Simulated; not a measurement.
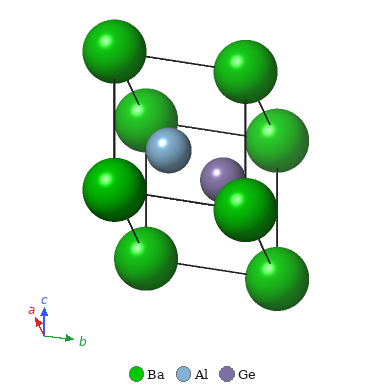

The figure gives a spheres-only picture of the atoms, viewed from a general direction. The lines enclose the conventional unit cell; boundary atoms appear with their images.

What composition does the cell have?

Answer. BaAlGe. The cell holds 1 Ba, 1 Al, 1 Ge, counting shared atoms by their share.

What kind of lattice is this?

Answer. Primitive hexagonal.

Identify the space group.

Answer. P-6m2 (No. 187), with Ba on 1a, Al on 1f and Ge on 1d.

Starting structure: a structure listed in the Materials Project. Later steps of the study changed the cell or its atoms. It went into a calculation with the program.

At this level of theory the cell isn't at rest (compressed, at 5 GPa), so its distances can differ from those at equilibrium, the more so the softer the solid.

Run time: the PBE single point behind this (3 atoms in its input) took 13 s on one thread (processor not recorded). The program was a development build.
